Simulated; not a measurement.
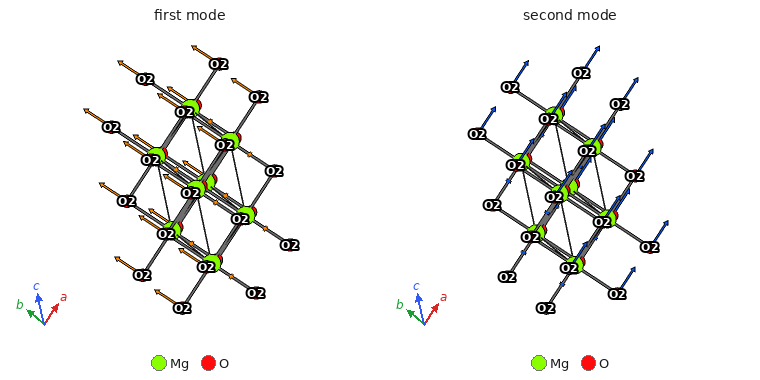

Three computed energy maps of cells of MgO. The picture above is the structure of the first map; its two panels give the patterns of the first and the second mode as arrows.

Map 1

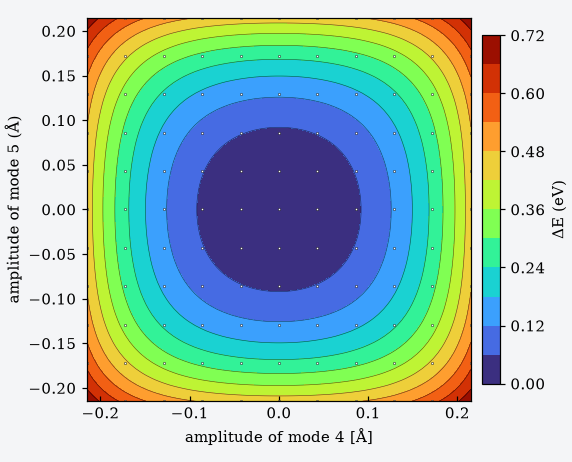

MgO (Fm-3m, No. 225; 2 atoms in the cell). The energy is mapped over two normal modes frozen in (zone-centre modes of the 2-atom cell of this scan). First axis: amplitude of mode 4 (365 cm⁻¹), largest displacement. Second axis: amplitude of mode 5 (365 cm⁻¹), largest displacement. Nothing is relaxed (the cell and all other modes fixed). The scan uses an 11 × 11 grid; 21 points were computed and 100 follow by symmetry. Points are written as (first, second). Energies are in eV per cell, from the lowest grid point. Theory: DFT PBE, scalar-relativistic, plane waves, PAW. Settings: cutoff 520 eV, k-mesh 10×10×10, gaussian smearing 0.05 eV, no spin polarisation.

The picture shows filled contours, dots at the grid points. Between grid points the surface is interpolated.

Map 2

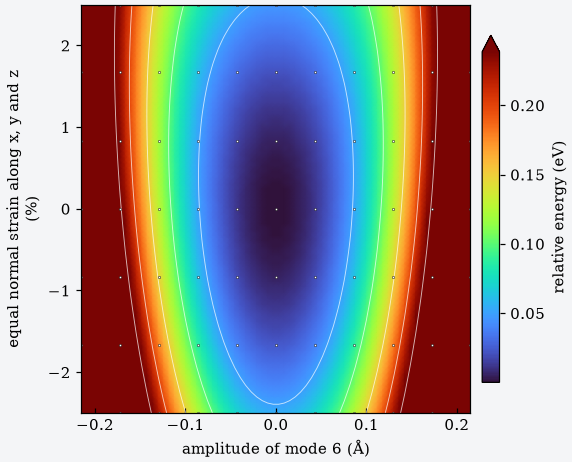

MgO (Fm-3m, No. 225; 2 atoms in the cell). 
- The energy is mapped over a normal mode and a strain (zone-centre modes of the 2-atom cell of this scan) (x, y and z along the cube axes).
- Coordinates scanned: (1) amplitude of mode 6 (365 cm⁻¹), largest displacement in the unstrained cell; (2) equal normal strain along x, y and z.
- Nothing is relaxed (the pattern is fixed in fractional coordinates).
- Grid: 11 × 7 points; 42 points were computed and 35 follow by symmetry.
- Points are written as (first, second).
- All energies are given in eV per cell relative to the lowest grid point.
- The calculation used DFT PBE, scalar-relativistic, plane waves, PAW. Settings: cutoff 520 eV, k-mesh 10×10×10, gaussian smearing 0.05 eV, no spin polarisation.

In the figure: a smooth colour map with a few white contour lines, dots at the grid points, one colour for all values above the top of the scale. Between grid points the surface is interpolated.

Map 3

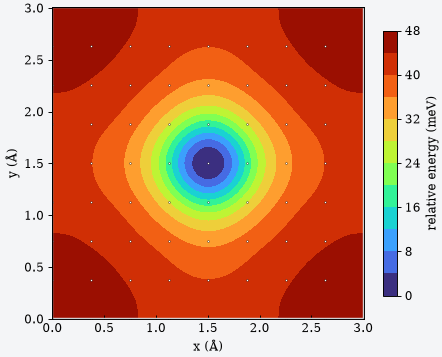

N₂ on a MgO(100) slab cut from the Fm-3m phase, its upper half relaxed before the scan (24 atoms of substrate and one adsorbate in a 2 × 2 cell). N2 is moved over the surface cell; relaxed at each place: the height of the adsorbate's atoms; substrate rigid; the origin of the map has the adsorbate above O21. Places are given modulo a cell vector. The map is drawn in real space over the plane of the surface. Grid: 8 × 8 points; 15 points were computed and 49 follow by symmetry. Places are given in fractions of the 1 × 1 surface cell. Energies: meV, counted from the lowest grid point. Computed with DFT PBE, scalar-relativistic, plane waves, PAW. Settings: cutoff 420 eV, k-mesh 5×5×1, gaussian smearing 0.05 eV, no spin polarisation.

The picture shows filled contours, dots at the grid points, the outline of one cell of the plane. Between grid points the surface is interpolated.

Question: Summarise the maps one by one.

Answer: Map 1: The lowest grid point is at (0.000 Å, 0.000 Å). No other kind of well shows on this grid. The highest grid point, (−0.215 Å, −0.215 Å), lies 0.707 eV above the lowest. The gap on the k-mesh is 4.5 eV at the lowest point and runs from 4.3 to 4.5 eV over the map.
Map 2: The lowest grid point is at (0.000 Å, 0.00 %). No other kind of well shows on this grid. The highest grid point, (−0.215 Å, −2.50 %), lies 0.637 eV above the lowest. The gap on the k-mesh is 4.5 eV at the lowest point and runs from 3.8 to 5.2 eV over the map.
Map 3: The lowest grid point is at the top site over a surface Mg atom, (4/8, 4/8) of the cell vectors. It is the only kind of minimum in the scanned range. The highest grid point, the top site over a surface O atom, (0/8, 0/8) of the cell vectors, lies 46.6 meV above the lowest. On the interpolated surface the easiest way out of the lowest well to its copy in the next cell or period passes a barrier of about 41 meV.

Question: Maps 1, 2 start from a relaxed reference structure. Do they show a way to lower its energy?

Answer: No. In each of them the reference is the lowest point, within the accuracy of the grid, so it is stable against the distortions scanned (other distortions weren't tried).

PAW datasets: the set soft_1.

Timing: 3 timed runs behind this (inputs of 2 to 26 atoms) needed 40 s to 54 min of wall time each, on 1 to 8 threads of AMD EPYC 9R45 (Zen 5) or Arm Neoverse N1. Launch command of the longest: `dft run input.yaml --threads 8 --pin off --max-ram 22528MiB --backend cpu --events-out ev --progress --plain --runs-dir out`. The hosts were shared, and the program was a development build.
